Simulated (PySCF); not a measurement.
CuCl$_{2}$: density-of-states run (part 1 of 2)

- system: CuCl$_{2}$ (3 atoms in the cell)
- method: Kohn-Sham DFT of a periodic cell in Gaussian orbitals, PBEsol, DZVP-MOLOPT-SR/GTH-PBE, no spin polarisation (PySCF 2.14.0)

The structure derives from a Materials Project entry.

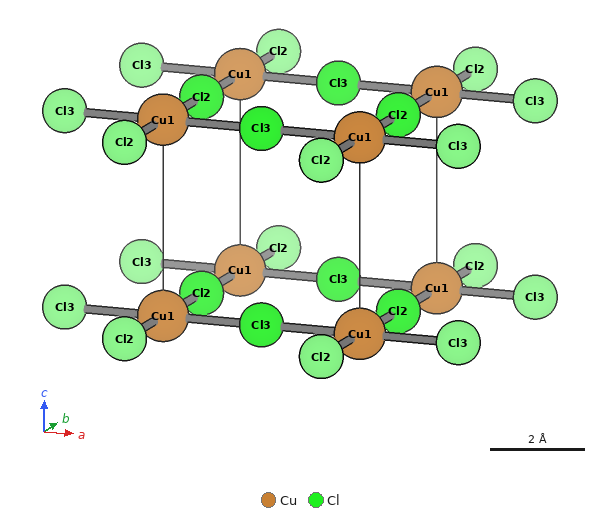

**Figure 1.** The structure (ball-and-stick view of the cell of the calculation, seen slightly off an axis; neighbours outside the cell are drawn fainter; atoms are numbered from 1 in the order of the input). An atom can appear more than once, as a periodic image. Near neighbours in the periodic cell (some may lie outside the picture): Cu has 4 Cl at 2.26 Å; Cl has 2 Cu at 2.26 Å.

### The input
```python
import json
import numpy as np
from pyscf.pbc import gto, scf, dft, df

cell = gto.Cell()
cell.basis = {'Cl': 'DZVP-MOLOPT-SR-GTH-q7', 'Cu': 'DZVP-MOLOPT-SR-GTH-q11'}
cell.pseudo = {'Cl': 'GTH-PBE-q7', 'Cu': 'GTH-PBE-q11'}
cell.fromfile('CuCl2.xyz')
cell.ke_cutoff = 174  # hartree
cell.exp_to_discard = 0.02
cell.precision = 1e-08
cell.space_group_symmetry = True
cell.symmorphic = False
cell.max_memory = 5880  # MB
cell.verbose = 4
cell.build()

res = {}
kpts = cell.make_kpts([6, 6, 6], space_group_symmetry=True, time_reversal_symmetry=True)
cell.space_group_symmetry = False  # the mesh holds the operations; no search on the supercells of the integral code
mf = dft.KRKS(cell, kpts, xc='pbesol')
mf = mf.multigrid_numint()
mf = mf.smearing(sigma=0.00183747, method='fermi')  # hartree
mf.conv_tol = 1e-07
mf.max_cycle = 60

mf.kernel()
res.update(converged=bool(mf.converged), e_tot=mf.e_tot, nelec=cell.nelectron, nao=cell.nao, mesh=list(map(int, cell.mesh)), a=cell.lattice_vectors().tolist(), coords=cell.atom_coords().tolist(),
           mo_energy=[np.real(x).tolist() for x in mf.mo_energy], mo_occ=[np.real(x).tolist() for x in mf.mo_occ])
res.update(e_free=mf.e_free, e_zero=mf.e_zero)
res.update(kpts=kpts.kpts_scaled_ibz.tolist(), weights=kpts.weights_ibz.tolist())
res['parts'] = {k: float(np.real(v)) for k, v in mf.scf_summary.items() if np.isscalar(v)}
json.dump(res, open('results.json', 'w'))
if not mf.converged:
    raise SystemExit('SCF not converged')

print('levels (eV)')
for i, kp in enumerate(res['kpts'][:40]):
    print('k %7.4f %7.4f %7.4f  ' % tuple(kp), ' '.join('%.3f' % (x * 27.211386) for x in res['mo_energy'][i][:18]))

mf = mf.to_khf()  # unfold to the whole mesh
kpts = mf.kpts
# Mulliken populations
dm, s = np.asarray(mf.make_rdm1()), np.asarray(mf.get_ovlp())
sites = cell.aoslice_by_atom()[:, 2:]
tot = np.einsum('kij,kji->i', dm, s).real / len(kpts)
res['mulliken'] = [cell.atom_charge(i) - tot[a0:a1].sum() for i, (a0, a1) in enumerate(sites)]
print('Mulliken charges', np.round(res['mulliken'], 5))

# density of states, Gaussians of 0.15 eV
e = np.asarray(mf.mo_energy).real.reshape(1, -1) * 27.211386
ef = mf.get_fermi()
ef = np.max(ef) * 27.211386
x = np.arange(-15, 10.01, 0.1) + round(ef, 1)
dos = np.exp(-((x[:, None, None] - e) / 0.15) ** 2 / 2).sum(-1).T / (0.15 * np.sqrt(2 * np.pi) * len(kpts)) * 2
res.update(dos_e=x.tolist(), dos=dos.tolist())
for a, b in zip(x[::5], dos.T[::5]):
    print('%8.2f' % a, ' '.join('%9.4f' % y for y in b))

# density on a uniform mesh
grids = dft.gen_grid.UniformGrids(cell)
grids.mesh = [25, 25, 23]
grids.build()
ni = dft.numint.KNumInt()
rho = [ni.get_rho(cell, x, grids, kpts) for x in [dm]]
np.save('rho.npy', np.reshape(rho, (-1, *grids.mesh)))
res['done'] = True
json.dump(res, open('results.json', 'w'))
```

### File CuCl2.xyz
```
3
Lattice="4.5206480000 0.0000000000 0.0000000000 0.0000000000 4.5206480000 0.0000000000 0.0000000000 0.0000000000 4.3177120000" Properties=species:S:1:pos:R:3 pbc="T T T"
Cu     0.0000000000      0.0000000000      0.0000000000
Cl     0.0000000000      2.2603240000      0.0000000000
Cl     2.2603240000      0.0000000000      0.0000000000
```

Launch command:
```bash
OMP_NUM_THREADS=4 python -u run.py > log
```

### The program's output
```
UserWarning: Electron number 25 and spin 0 are not consistent in cell

  warnings.warn('Electron number %d and spin %d are not consistent '
Discarded 0 diffused primitive functions, 0 contracted functions
time reversal: False
k-points in IBZ                         weights
  0:  0.000000,  0.000000,  0.000000    1/216
  1:  0.000000,  0.000000,  0.500000    1/216
  2:  0.000000,  0.000000,  0.666667    2/216
  3:  0.000000,  0.000000,  0.833333    2/216
  4:  0.500000,  0.000000,  0.000000    2/216
  5:  0.500000,  0.000000,  0.500000    2/216
  6:  0.500000,  0.000000,  0.666667    4/216
  7:  0.500000,  0.000000,  0.833333    4/216
  8:  0.500000,  0.500000,  0.000000    1/216
  9:  0.500000,  0.500000,  0.500000    1/216
 10:  0.500000,  0.500000,  0.666667    2/216
 11:  0.500000,  0.500000,  0.833333    2/216
 12:  0.666667,  0.000000,  0.000000    4/216
 13:  0.666667,  0.000000,  0.500000    4/216
 14:  0.666667,  0.000000,  0.666667    8/216
 15:  0.666667,  0.000000,  0.833333    8/216
 16:  0.666667,  0.500000,  0.000000    4/216
 17:  0.666667,  0.500000,  0.500000    4/216
 18:  0.666667,  0.500000,  0.666667    8/216
 19:  0.666667,  0.500000,  0.833333    8/216
 20:  0.666667,  0.666667,  0.000000    4/216
 21:  0.666667,  0.666667,  0.500000    4/216
 22:  0.666667,  0.666667,  0.666667    8/216
 23:  0.666667,  0.666667,  0.833333    8/216
 24:  0.833333,  0.000000,  0.000000    4/216
 25:  0.833333,  0.000000,  0.500000    4/216
 26:  0.833333,  0.000000,  0.666667    8/216
 27:  0.833333,  0.000000,  0.833333    8/216
 28:  0.833333,  0.500000,  0.000000    4/216
 29:  0.833333,  0.500000,  0.500000    4/216
 30:  0.833333,  0.500000,  0.666667    8/216
 31:  0.833333,  0.500000,  0.833333    8/216
 32:  0.833333,  0.666667,  0.000000    8/216
 33:  0.833333,  0.666667,  0.500000    8/216
 34:  0.833333,  0.666667,  0.666667    16/216
 35:  0.833333,  0.666667,  0.833333    16/216
 36:  0.833333,  0.833333,  0.000000    4/216
 37:  0.833333,  0.833333,  0.500000    4/216
 38:  0.833333,  0.833333,  0.666667    8/216
 39:  0.833333,  0.833333,  0.833333    8/216

******** <class 'pyscf.pbc.scf.smearing.SmearingKsymAdaptedKRKS'> ********
method = SmearingKsymAdaptedKRKS
initial guess = minao
damping factor = 0
level_shift factor = 0
DIIS = <class 'pyscf.scf.diis.CDIIS'>
diis_start_cycle = 1
diis_space = 8
diis_damp = 0
SCF conv_tol = 1e-07
SCF conv_tol_grad = None
SCF max_cycles = 60
direct_scf = True
direct_scf_tol = 1e-13

******** PBC SCF flags ********
N kpts (BZ) = 216
N kpts (IBZ) = 40
Exchange divergence treatment (exxdiv) = ewald
    madelung (= occupied orbital energy shift) = 0.056168603970488756
    Total energy shift due to Ewald probe charge = -1/2 * Nelec*madelung = -0.702107549631
DF object = <pyscf.pbc.df.fft.FFTDF object>
XC functionals = pbesol
small_rho_cutoff = 0
Uniform grid, mesh = [53 53 51]
Set gradient conv threshold to 0.000316228
nelec by numeric integration = 25.00000000000537
init E= -77.8414808032935
    sigma = 0.00183747  Optimized mu = 0.171710183866  entropy = 0.430572371121
nelec by numeric integration = 24.99999999910483
    Total E(T) = -77.2005508207723  Free energy = -77.201341984587  E0 = -77.2009464026797
cycle= 1 E= -77.2005508207723  delta_E= 0.641  |g|= 7.33  |ddm|= 16.7
    sigma = 0.00183747  Optimized mu = 0.044913094019  entropy = 0.543582664956
nelec by numeric integration = 24.999999995944645
    Total E(T) = -76.5871558636624  Free energy = -76.5881546805018  E0 = -76.5876552720821
cycle= 2 E= -76.5871558636624  delta_E= 0.613  |g|= 9.41  |ddm|= 29.8
    sigma = 0.00183747  Optimized mu = 0.0286501688333  entropy = 0.359243238345
nelec by numeric integration = 25.000000000116017
    Total E(T) = -77.7700598860233  Free energy = -77.7707199846965  E0 = -77.7703899353599
cycle= 3 E= -77.7700598860233  delta_E= -1.18  |g|= 3.22  |ddm|= 26.6
    sigma = 0.00183747  Optimized mu = 0.0411634855179  entropy = 0.430893273386
nelec by numeric integration = 25.000000001890694
    Total E(T) = -77.8617917056906  Free energy = -77.8625834591536  E0 = -77.8621875824221
cycle= 4 E= -77.8617917056906  delta_E= -0.0917  |g|=  1.5  |ddm|=   10
    sigma = 0.00183747  Optimized mu = 0.0170666619213  entropy = 0.563599007501
nelec by numeric integration = 25.000000001344443
    Total E(T) = -77.8858630940906  Free energy = -77.8868986903589  E0 = -77.8863808922247
cycle= 5 E= -77.8858630940906  delta_E= -0.0241  |g|= 0.149  |ddm|= 4.99
    sigma = 0.00183747  Optimized mu = 0.0175922385132  entropy = 0.600670425234
nelec by numeric integration = 25.000000001600682
    Total E(T) = -77.8854929584266  Free energy = -77.8865966723129  E0 = -77.8860448153698
cycle= 6 E= -77.8854929584266  delta_E= 0.00037  |g|= 0.237  |ddm|= 1.87
    sigma = 0.00183747  Optimized mu = 0.0184143198653  entropy = 0.59633310825
nelec by numeric integration = 25.000000001435012
    Total E(T) = -77.8861066145328  Free energy = -77.8872023587292  E0 = -77.886654486631
cycle= 7 E= -77.8861066145328  delta_E= -0.000614  |g|= 0.00418  |ddm|= 1.03
    sigma = 0.00183747  Optimized mu = 0.018341161517  entropy = 0.596092217836
nelec by numeric integration = 25.000000001437776
    Total E(T) = -77.8861073244395  Free energy = -77.887202626007  E0 = -77.8866549752232
cycle= 8 E= -77.8861073244395  delta_E= -7.1e-07  |g|= 0.00331  |ddm|= 0.0149
    sigma = 0.00183747  Optimized mu = 0.0183476911456  entropy = 0.59578653426
nelec by numeric integration = 25.00000000143554
    Total E(T) = -77.886108004094  Free energy = -77.8872027439771  E0 = -77.8866553740355
cycle= 9 E= -77.886108004094  delta_E= -6.8e-07  |g|= 9.84e-06  |ddm|= 0.0134
    sigma = 0.00183747  Optimized mu = 0.0183472208586  entropy = 0.595785794427
nelec by numeric integration = 25.000000001435524
    Total E(T) = -77.8861080054556  Free energy = -77.8872027439793  E0 = -77.8866553747174
cycle= 10 E= -77.8861080054556  delta_E= -1.36e-09  |g|= 5.73e-06  |ddm|= 5.56e-05
    sigma = 0.00183747  Optimized mu = 0.0183470728488  entropy = 0.59579029336
```

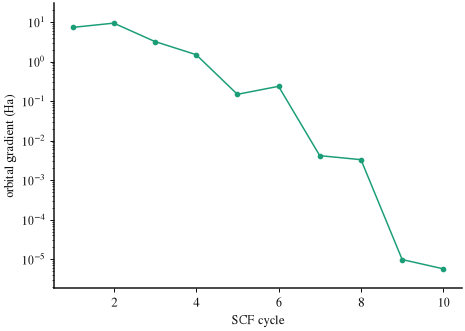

**Figure 2.** Convergence of the self-consistent field: orbital gradient against the SCF cycle. The residual falls almost steadily, with no more than small rises.

```
nelec by numeric integration = 25.000000001435566
    Total E(T) = -77.8861079971647  Free energy = -77.887202743955  E0 = -77.8866553705598
Extra cycle  E= -77.8861079971647  delta_E= 8.29e-09  |g|= 4.68e-05  |ddm|= 0.000199
converged SCF energy = -77.8861079971647
levels (eV)
k  0.0000  0.0000  0.0000   -14.165 -13.002 -3.465 -3.465 -1.837 -1.483 -1.351 -1.221 -1.221 -1.001 -0.292 -0.209 -0.209 3.329 8.836 11.047 12.211 12.411
k  0.0000  0.0000  0.5000   -14.127 -12.988 -3.416 -3.416 -2.178 -1.834 -1.347 -1.250 -1.250 -0.883 -0.618 -0.184 -0.184 4.363 7.418 11.344 11.344 12.077
k  0.0000  0.0000  0.6667   -14.136 -12.991 -3.428 -3.428 -2.028 -1.835 -1.348 -1.243 -1.243 -0.901 -0.538 -0.190 -0.190 4.065 7.838 11.459 11.820 11.820
k  0.0000  0.0000  0.8333   -14.156 -12.998 -3.453 -3.453 -1.836 -1.690 -1.350 -1.228 -1.228 -0.953 -0.375 -0.202 -0.202 3.562 8.573 10.831 12.281 13.134
k  0.5000  0.0000  0.0000   -13.629 -13.458 -4.700 -3.033 -2.491 -1.980 -1.217 -1.195 -1.057 -0.924 -0.293 -0.086 0.195 6.598 9.019 9.425 11.851 12.531
k  0.5000  0.0000  0.5000   -13.599 -13.429 -4.661 -2.993 -2.472 -2.239 -1.468 -1.244 -1.123 -1.004 -0.096 -0.056 -0.031 6.200 8.330 10.759 11.064 12.601
k  0.5000  0.0000  0.6667   -13.606 -13.437 -4.670 -3.003 -2.477 -2.174 -1.353 -1.237 -1.140 -1.006 -0.142 -0.063 0.018 6.330 8.422 10.209 11.560 12.819
k  0.5000  0.0000  0.8333   -13.621 -13.451 -4.690 -3.023 -2.486 -2.045 -1.223 -1.176 -1.122 -0.995 -0.239 -0.078 0.130 6.532 8.740 9.642 12.185 12.639
k  0.5000  0.5000  0.0000   -13.425 -13.425 -5.734 -3.941 -3.484 -1.958 -1.958 -0.785 -0.593 0.214 0.214 0.707 2.324 7.412 8.441 8.534 8.534 13.667
k  0.5000  0.5000  0.5000   -13.397 -13.397 -5.658 -3.934 -3.425 -2.196 -2.196 -0.587 -0.556 -0.001 -0.001 0.725 2.335 4.752 9.225 9.225 11.220 13.564
k  0.5000  0.5000  0.6667   -13.404 -13.404 -5.676 -3.936 -3.440 -2.136 -2.136 -0.641 -0.566 0.046 0.046 0.721 2.332 5.165 9.077 9.077 10.804 13.541
k  0.5000  0.5000  0.8333   -13.418 -13.418 -5.715 -3.939 -3.469 -2.017 -2.017 -0.741 -0.584 0.152 0.152 0.711 2.327 6.268 8.727 8.727 9.636 13.920
k  0.6667  0.0000  0.0000   -13.859 -13.249 -4.457 -3.196 -2.278 -1.900 -1.218 -1.165 -1.023 -0.958 -0.324 -0.113 0.074 5.512 9.392 9.910 10.707 12.786
```
